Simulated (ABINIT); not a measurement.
# NbP: geometry relaxation (part 1 of 4)

System: NbP (I4₁md, 4 atoms in the cell).
Method: Kohn-Sham DFT of a periodic cell, LDA, JTH PAW LDA v2.0, no spin polarisation (ABINIT 10.8.3).

The structure derives from a Materials Project entry.

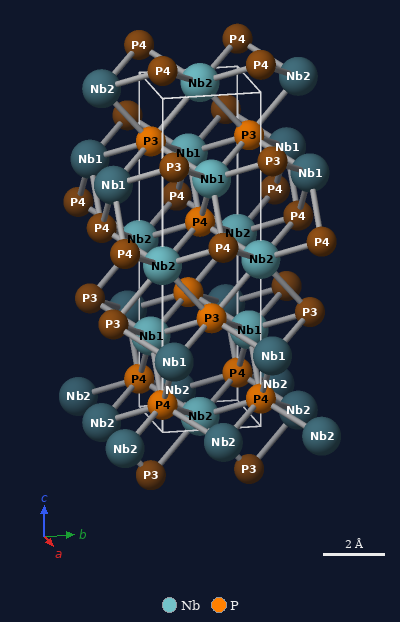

The structure as given in the input (ball-and-stick view of the cell 2 times as large as that of the calculation, set on its symmetry axes, seen slightly off an axis; neighbours outside the cell are drawn fainter; atoms are numbered from 1 in the order of the input).

**The input**
```
# Pseudopotentials
pp_dirpath "./"
pseudos "Nb.LDA_PW-JTH.xml, P.LDA_PW-JTH.xml"

# Structure
acell 3*1.0
rprim
    -3.1651462306     3.1651462306    10.8472323782
     3.1651462306    -3.1651462306    10.8472323782
     3.1651462306     3.1651462306   -10.8472323782
ntypat 2
znucl 41 15
natom 4
typat 1 1 2 2
xred
     0.2498808000     0.7498808000     0.5000000000
     0.4998808000     0.4998808000     0.0000000000
     0.8327477700     0.3327477700     0.5000000000
     0.0827477700     0.0827477700     0.0000000000
chkprim 0
chksymtnons 0
tolsym 1.0e-6

# Plane-wave basis
ecut 20.0
pawecutdg 40.0

# k points
kptopt 1
ngkpt 7 7 7
nshiftk 1
shiftk 0.0 0.0 0.0

# Exchange and correlation
ixc 7

# Bands and occupations
nband 22
occopt 3
tsmear 0.00183747

# SCF cycle
nstep 100
tolvrs 1.0e-9

# Output
iomode 3
prtwf 0
prtden 0
prteig 0
prtebands 0
enunit 2

# Relaxation
ionmov 2
ntime 60
tolmxf 0.0005
optcell 2
dilatmx 1.08
ecutsm 0.5
```

Launch command:
```bash
abinit run.abi > log 2>&1
```

**What the program printed**
```
.Version 10.8.3 of ABINIT
 Symmetries : space group I4_1 m d (#109); Bravais tI (body-center tetrag.)
================================================================================
 Values of the parameters that define the memory need of the present run
     intxc =       0    ionmov =       2      iscf =      17    lmnmax =      18
     lnmax =       6     mgfft =      54  mpssoang =       3    mqgrid =    3001
     natom =       4  nloc_mem =       2    nspden =       1   nspinor =       1
    nsppol =       1      nsym =       8    n1xccc =       1    ntypat =       2
    occopt =       3   xclevel =       1
       mpw =        2360          nfft =      157464          nkpt =          40
 PAW method is used; the additional fine FFT grid is defined by:
   mgfftf=        75    nfftf =    421875
================================================================================
================================================================================

--------------------------------------------------------------------------------
------------- Echo of variables that govern the present computation ------------
--------------------------------------------------------------------------------
 -outvars: echo values of preprocessed input variables --------
            acell      1.0000000000E+00  1.0000000000E+00  1.0000000000E+00 Bohr
              amu      9.29063800E+01  3.09737620E+01
          chkprim           0
      chksymtnons           0
          dilatmx      1.08000000E+00
             ecut      2.00000000E+01 Hartree
           ecutsm      5.00000000E-01 Hartree
           enunit           2
           ionmov           2
              ixc           7
         kptrlatt        7    0    0      0    7    0      0    0    7
          kptrlen      4.43120472E+01
            natom           4
            nband          22
            ngfft          54      54      54
          ngfftdg          75      75      75
             nkpt          40
            nstep         100
             nsym           8
            ntime          60
           ntypat           2
           occopt           3
          optcell           2
        pawecutdg      4.00000000E+01 Hartree
           prtden           0
        prtebands           0
           prteig           0
            prtwf           0
            rprim     -3.1651462306E+00  3.1651462306E+00  1.0847232378E+01
                       3.1651462306E+00 -3.1651462306E+00  1.0847232378E+01
                       3.1651462306E+00  3.1651462306E+00 -1.0847232378E+01
          spgroup         109
           tolmxf      5.00000000E-04
           tolsym      1.00000000E-06
           tolvrs      1.00000000E-09
           tsmear      1.83747000E-03 Hartree
            typat      1  1  2  2
           useylm           1
           xangst      1.6749232533E+00 -1.1750094465E-16  2.8686856442E+00
                       4.5915948472E-17 -1.0474077443E-16  5.7387397302E+00
                       2.4524026637E-17  1.6749232533E+00  3.8200163876E+00
                      -8.6659494552E-18 -1.0716183183E-18  9.4996230159E-01
            xcart      3.1651462306E+00 -2.2204460493E-16  5.4210302089E+00
                       8.6768567423E-17 -1.9793137789E-16  1.0844646398E+01
                       4.6343693849E-17  3.1651462306E+00  7.2187847690E+00
                      -1.6376271091E-17 -2.0250651331E-18  1.7951685799E+00
             xred      2.4988080000E-01  7.4988080000E-01  5.0000000000E-01
                       4.9988080000E-01  4.9988080000E-01 -1.7560454141E-17
                       8.3274777000E-01  3.3274777000E-01  5.0000000000E-01
                       8.2747770000E-02  8.2747770000E-02 -2.9068698385E-18
            znucl       41.00000   15.00000

================================================================================

 chkinp: Checking input parameters for consistency.

================================================================================
== DATASET  1 ==================================================================

--- !DatasetInfo
iteration_state: {dtset: 1, }
dimensions: {natom: 4, nkpt: 40, mband: 22, nsppol: 1, nspinor: 1, nspden: 1, mpw: 2360, }
cutoff_energies: {ecut:  20.0, pawecutdg:  40.0, }
electrons: {nelect:   3.60000000E+01, charge:   0.00000000E+00, occopt:   3.00000000E+00, tsmear:   1.83747000E-03, }
meta: {optdriver: 0, ionmov: 2, optcell: 2, iscf: 17, paral_kgb: 0, }
...

 Exchange-correlation functional for the present dataset will be:
  LDA: Perdew-Wang 92 LSD fit to Ceperley-Alder data - ixc=7
  J.P.Perdew and Y.Wang, PRB 45, 13244 (1992)

 Real(R)+Recip(G) space primitive vectors, cartesian coordinates (Bohr,Bohr^-1):
 R(1)= -3.1651462  3.1651462 10.8472324  G(1)=  0.0000000  0.1579706  0.0460947
 R(2)=  3.1651462 -3.1651462 10.8472324  G(2)=  0.1579706  0.0000000  0.0460947
 R(3)=  3.1651462  3.1651462-10.8472324  G(3)=  0.1579706  0.1579706  0.0000000
 Unit cell volume ucvol=  4.3467683E+02 bohr^3
 Angles (23,13,12)=  1.48703633E+02  1.48703633E+02  4.48477262E+01 degrees

 Coarse grid specifications (used for wave-functions):

 getcut: wavevector=  0.0000  0.0000  0.0000  ngfft=  54  54  54
         ecut(hartree)=     23.328   => boxcut(ratio)=   2.11659

 Fine grid specifications (used for densities):

 getcut: wavevector=  0.0000  0.0000  0.0000  ngfft=  75  75  75
         ecut(hartree)=     46.656   => boxcut(ratio)=   2.05180

--- Pseudopotential description ------------------------------------------------
- pspini: atom type   1  psp file is ./Nb.LDA_PW-JTH.xml
 Pseudopotential format is: paw10
 basis_size (lnmax)=  6 (lmn_size= 18), orbitals=   0   0   1   1   2   2
 Spheres core radius: rc_sph= 2.22094190
 Shapefunction is BESSEL type: shapef(r,l)=aa(1,l)*jl(q(1,l)*r)+aa(2,l)*jl(q(2,l)*r)
 Radius for shape functions =  1.90969629
 Compensation charge density is not taken into account in XC energy/potential

- pspini: atom type   2  psp file is ./P.LDA_PW-JTH.xml
 Pseudopotential format is: paw10
 basis_size (lnmax)=  4 (lmn_size=  8), orbitals=   0   0   1   1
 Spheres core radius: rc_sph= 1.60765221
 Shapefunction is SIN type: shapef(r)=[sin(pi*r/rshp)/(pi*r/rshp)]**2
 Radius for shape functions =  1.60765221
 Compensation charge density is not taken into account in XC energy/potential

   1.10999745E+03                                ecore*ucvol(ha*bohr**3)
--------------------------------------------------------------------------------

================================================================================

=== [ionmov= 2] Broyden-Fletcher-Goldfarb-Shanno method (forces)
================================================================================

--- Iteration: ( 1/60) Internal Cycle: (1/1)
--------------------------------------------------------------------------------

---SELF-CONSISTENT-FIELD CONVERGENCE--------------------------------------------

--- !BeginCycle
iteration_state: {dtset: 1, itime: 1, icycle: 1, }
solver: {iscf: 17, nstep: 100, nline: 4, wfoptalg: 10, }
tolerances: {tolvrs: 1.00E-09, }
...

     iter   Etot(hartree)      deltaE(h)  residm     nres2
 ETOT  1  -128.80175353873    -1.288E+02 5.433E-01 8.019E+01
 ETOT  2  -129.02762300077    -2.259E-01 1.599E-02 1.291E+01
 ETOT  3  -129.02479890656     2.824E-03 2.802E-03 1.550E+00
 ETOT  4  -129.02477275661     2.615E-05 1.886E-03 1.438E-02
 ETOT  5  -129.02476193642     1.082E-05 1.626E-03 2.770E-03
 ETOT  6  -129.02476147786     4.586E-07 1.101E-03 7.527E-05
 ETOT  7  -129.02476142082     5.704E-08 8.078E-04 1.777E-06
 ETOT  8  -129.02476142226    -1.438E-09 4.219E-04 3.355E-07
 ETOT  9  -129.02476142192     3.446E-10 2.573E-04 8.400E-09
 ETOT 10  -129.02476142189     2.419E-11 2.610E-04 3.214E-10

 At SCF step   10       nres2   =  3.21E-10 < tolvrs=  1.00E-09 =>converged.

 Cartesian components of stress tensor (hartree/bohr^3)
  sigma(1 1)=  3.18620425E-04  sigma(3 2)=  0.00000000E+00
  sigma(2 2)=  3.18620425E-04  sigma(3 1)=  0.00000000E+00
  sigma(3 3)=  3.10982387E-04  sigma(2 1)=  0.00000000E+00

--- !ResultsGS
iteration_state: {dtset: 1, itime: 1, icycle: 1, }
comment   : Summary of ground state results
lattice_vectors:
- [ -3.1651462,   3.1651462,  10.8472324, ]
- [  3.1651462,  -3.1651462,  10.8472324, ]
- [  3.1651462,   3.1651462, -10.8472324, ]
lattice_lengths: [  11.73451,   11.73451,   11.73451, ]
lattice_angles: [148.704, 148.704,  44.848, ] # degrees, (23, 13, 12)
lattice_volume:   4.3467683E+02
convergence: {deltae:  2.419E-11, res2:  3.214E-10, residm:  2.610E-04, diffor: null, }
etotal    :  -1.29024761E+02
entropy   :   0.00000000E+00
fermie    :   4.59038955E-01
cartesian_stress_tensor: # hartree/bohr^3
- [  3.18620425E-04,   0.00000000E+00,   0.00000000E+00, ]
- [  0.00000000E+00,   3.18620425E-04,   0.00000000E+00, ]
- [  0.00000000E+00,   0.00000000E+00,   3.10982387E-04, ]
pressure_GPa:  -9.2992E+00
xred      :
- [  2.4988E-01,   7.4988E-01,   5.0000E-01, Nb]
- [  4.9988E-01,   4.9988E-01,  -1.7560E-17, Nb]
- [  8.3275E-01,   3.3275E-01,   5.0000E-01,  P]
- [  8.2748E-02,   8.2748E-02,  -2.9069E-18,  P]
cartesian_forces: # hartree/bohr
- [ -4.74347108E-20,  -4.74347108E-20,   4.23191942E-04, ]
- [  9.76013611E-21,   2.26600571E-19,   4.23191942E-04, ]
- [  1.55854928E-19,   4.74347108E-20,  -4.23191942E-04, ]
- [ -1.18180353E-19,  -2.26600571E-19,  -4.23191942E-04, ]
force_length_stats: {min:   4.23191942E-04, max:   4.23191942E-04, mean:   4.23191942E-04, }
...

 Integrated electronic density in atomic spheres:
 ------------------------------------------------
 Atom  Sphere_radius  Integrated_density
    1        2.22094         10.14818891
    2        2.22094         10.14950190
    3        1.60765          1.61348411
    4        1.60765          1.61524460

---OUTPUT-----------------------------------------------------------------------

 Cartesian coordinates (xcart) [bohr]
  3.16514623060000E+00 -2.22044604925031E-16  5.42103020890104E+00
  8.67685674226434E-17 -1.97931377887948E-16  1.08446463980010E+01
  4.63436938491490E-17  3.16514623060000E+00  7.21878476903569E+00
 -1.63762710913298E-17 -2.02506513309932E-18  1.79516857993569E+00
 Reduced coordinates (xred)
  2.49880800000000E-01  7.49880800000000E-01  5.00000000000000E-01
  4.99880800000000E-01  4.99880800000000E-01 -1.75604541412028E-17
  8.32747770000000E-01  3.32747770000000E-01  5.00000000000000E-01
  8.27477700000000E-02  8.27477700000000E-02 -2.90686983851310E-18
 Cartesian forces (fcart) [Ha/bohr]; max,rms= 4.23192E-04 2.44330E-04 (free atoms)
 -4.74347107957240E-20 -4.74347107957240E-20  4.23191941702066E-04
  9.76013611152977E-21  2.26600570608631E-19  4.23191941702066E-04
  1.55854928044274E-19  4.74347107957240E-20 -4.23191941702066E-04
 -1.18180353360080E-19 -2.26600570608631E-19 -4.23191941702066E-04
 Gradient of E wrt nuclear positions in reduced coordinates (gred)
 -4.59046133222398E-03 -4.59046133222398E-03  4.59046133222398E-03
 -4.59046133222398E-03 -4.59046133222398E-03  4.59046133222398E-03
  4.59046133222398E-03  4.59046133222398E-03 -4.59046133222398E-03
  4.59046133222398E-03  4.59046133222398E-03 -4.59046133222398E-03
 Scale of Primitive Cell (acell) [bohr]
  1.00000000000000E+00  1.00000000000000E+00  1.00000000000000E+00
 Real space primitive translations (rprimd) [bohr]
 -3.16514623060000E+00  3.16514623060000E+00  1.08472323782000E+01
  3.16514623060000E+00 -3.16514623060000E+00  1.08472323782000E+01
  3.16514623060000E+00  3.16514623060000E+00 -1.08472323782000E+01
 Unitary Cell Volume (ucvol) [Bohr^3]=  4.34676832882271E+02
 Angles (23,13,12)= [degrees]
  1.48703633237728E+02  1.48703633237728E+02  4.48477262343112E+01
 Lengths [Bohr]
  1.17345111354855E+01  1.17345111354855E+01  1.17345111354855E+01
 Stress tensor in cartesian coordinates (strten) [Ha/bohr^3]
  3.18620425020772E-04  0.00000000000000E+00  0.00000000000000E+00
  0.00000000000000E+00  3.18620425020772E-04  0.00000000000000E+00
  0.00000000000000E+00  0.00000000000000E+00  3.10982387347700E-04
 Total energy (etotal) [Ha]= -1.29024761421894E+02

--- Iteration: ( 2/60) Internal Cycle: (1/1)
--------------------------------------------------------------------------------

---SELF-CONSISTENT-FIELD CONVERGENCE--------------------------------------------

--- !BeginCycle
iteration_state: {dtset: 1, itime: 2, icycle: 1, }
solver: {iscf: 17, nstep: 100, nline: 4, wfoptalg: 10, }
tolerances: {tolvrs: 1.00E-09, }
...

     iter   Etot(hartree)      deltaE(h)  residm     nres2
 ETOT  1  -129.04857744951    -1.290E+02 1.748E+00 2.424E+01
 ETOT  2  -129.03136519305     1.721E-02 2.735E-03 7.560E+00
 ETOT  3  -129.02751378515     3.851E-03 5.261E-03 3.636E-01
 ETOT  4  -129.02756984554    -5.606E-05 5.828E-03 5.350E-03
 ETOT  5  -129.02757125761    -1.412E-06 6.313E-04 2.636E-04
 ETOT  6  -129.02757117093     8.668E-08 1.920E-04 8.635E-06
 ETOT  7  -129.02757116997     9.550E-10 1.482E-04 2.978E-07
 ETOT  8  -129.02757116988     9.734E-11 1.521E-04 5.319E-08
 ETOT  9  -129.02757116988     1.847E-12 1.189E-04 2.549E-09
 ETOT 10  -129.02757116990    -2.470E-11 1.066E-04 1.225E-11

 At SCF step   10       nres2   =  1.22E-11 < tolvrs=  1.00E-09 =>converged.

 Cartesian components of stress tensor (hartree/bohr^3)
  sigma(1 1)=  1.30053253E-04  sigma(3 2)=  0.00000000E+00
  sigma(2 2)=  1.30053253E-04  sigma(3 1)=  0.00000000E+00
  sigma(3 3)=  1.53696793E-04  sigma(2 1)=  0.00000000E+00

--- !ResultsGS
iteration_state: {dtset: 1, itime: 2, icycle: 1, }
comment   : Summary of ground state results
lattice_vectors:
- [ -3.1348918,   3.1348918,  10.7460334, ]
- [  3.1348918,  -3.1348918,  10.7460334, ]
- [  3.1348918,   3.1348918, -10.7460334, ]
lattice_lengths: [  11.62464,   11.62464,   11.62464, ]
lattice_angles: [148.710, 148.710,  44.838, ] # degrees, (23, 13, 12)
lattice_volume:   4.2242858E+02
convergence: {deltae: -2.470E-11, res2:  1.225E-11, residm:  1.066E-04, diffor: null, }
etotal    :  -1.29027571E+02
entropy   :   0.00000000E+00
fermie    :   4.75343279E-01
cartesian_stress_tensor: # hartree/bohr^3
- [  1.30053253E-04,   0.00000000E+00,   0.00000000E+00, ]
- [  0.00000000E+00,   1.30053253E-04,   0.00000000E+00, ]
- [  0.00000000E+00,   0.00000000E+00,   1.53696793E-04, ]
pressure_GPa:  -4.0582E+00
xred      :
- [  2.4990E-01,   7.4990E-01,   5.0000E-01, Nb]
- [  4.9990E-01,   4.9990E-01,  -1.7514E-17, Nb]
- [  8.3273E-01,   3.3273E-01,   5.0000E-01,  P]
- [  8.2728E-02,   8.2728E-02,  -2.9531E-18,  P]
cartesian_forces: # hartree/bohr
- [  3.29209495E-19,   3.02104441E-19,   5.06749409E-04, ]
- [  3.59129257E-19,   4.40444420E-19,   5.06749409E-04, ]
- [ -4.52589593E-19,  -3.71274430E-19,  -5.06749409E-04, ]
- [ -2.35749159E-19,  -3.71274430E-19,  -5.06749409E-04, ]
force_length_stats: {min:   5.06749409E-04, max:   5.06749409E-04, mean:   5.06749409E-04, }
...

 Integrated electronic density in atomic spheres:
 ------------------------------------------------
 Atom  Sphere_radius  Integrated_density
    1        2.22094         10.18000755
    2        2.22094         10.18611284
    3        1.60765          1.62850189
    4        1.60765          1.62380081
```

A run of the LDA cell relaxation behind this (4 atoms in its input) took 19 min of wall time on one thread of AMD EPYC 7R43 (Zen 3). The host was shared, so the time is rough.
